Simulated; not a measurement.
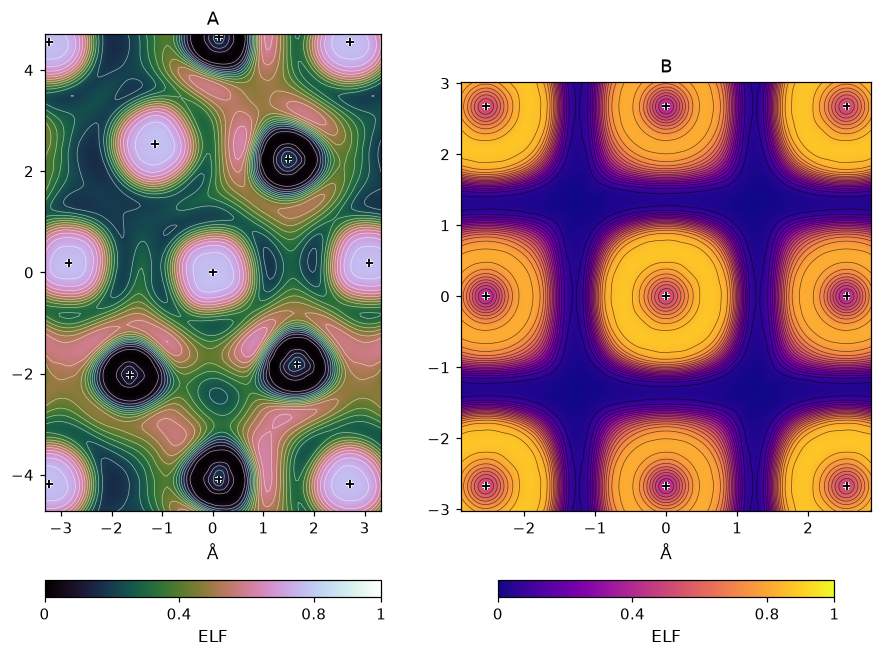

The electron localisation function of 2 systems, each on a plane through atoms (crosses mark nuclei in the plane).

The calculation used an electronic-structure code, DFT PBE, scalar-relativistic, plane waves, PAW.

System 1: AlRh, the (011) plane of the conventional cell. Space group P-1; a generated structure, not necessarily the stable one; computed without spin polarisation.

```cif
data_structure
_symmetry_space_group_name_H-M 'P 1'
_symmetry_Int_Tables_number 1
_cell_length_a 5.9445
_cell_length_b 6.0742
_cell_length_c 6.3232
_cell_angle_alpha 89.518
_cell_angle_beta 88.801
_cell_angle_gamma 88.703
_cell_volume 228.20
loop_
_atom_site_label
_atom_site_type_symbol
_atom_site_fract_x
_atom_site_fract_y
_atom_site_fract_z
_atom_site_occupancy
Al1 Al 0.11979 0.58725 0.67902 1
Al2 Al 0.59323 0.11181 0.17875 1
Al3 Al 0.40676 0.88819 0.82126 1
Al4 Al 0.11067 0.15834 0.61533 1
Al5 Al 0.88933 0.84167 0.38469 1
Al6 Al 0.15121 0.10444 0.12677 1
Al7 Al 0.84878 0.89555 0.87322 1
Al8 Al 0.88021 0.41275 0.32098 1
Rh1 Rh 0.67709 0.60581 0.63017 1
Rh2 Rh 0.60933 0.68177 0.11752 1
Rh3 Rh 0.67575 0.13534 0.57371 1
Rh4 Rh 0.32423 0.86467 0.42630 1
Rh5 Rh 0.13079 0.67927 0.07371 1
Rh6 Rh 0.32289 0.39419 0.36982 1
Rh7 Rh 0.39067 0.31825 0.88251 1
Rh8 Rh 0.86919 0.32075 0.92629 1
```

System 2: KF, the (110) plane of the conventional cell. Space group I4/mmm; changed on purpose from its base cell (strain +0.000 along x and y, -0.050 along z, atoms carried along); computed pressure about 4 GPa in this cell.

```
K F
1.0
     2.67350   -2.67350    0.00000
     2.67350    2.67350    0.00000
     0.00000    0.00000    5.07965
K F
2 2
Direct
  0.00000 0.00000 0.00000
  0.50000 0.50000 0.50000
  0.50000 0.50000 0.00000
  0.00000 0.00000 0.50000
```

Match each panel to its system.

Panel A is system 1, AlRh: the plane holds Al and Rh. Al–Rh (2.45 Å): the ELF is about 0.40 at the midpoint. Panel B is system 2, KF: the plane holds K and F. K–F (2.54 Å): the ELF is about 0.05 at the midpoint; an ionic contact with no shared pair.

Timing: of two timed runs behind this (PBE single point; inputs of 2 to 16 atoms), the shorter took 2.1 s of wall time and the longer 84 s, on 1 to 4 threads of Arm Neoverse V1. Launch command of the longer: `dft run input.yaml --threads 4 --pin off --max-ram 9216MiB --backend cpu --events-out ev --progress --plain --runs-dir out`. The hosts were shared, and the program was a development build.
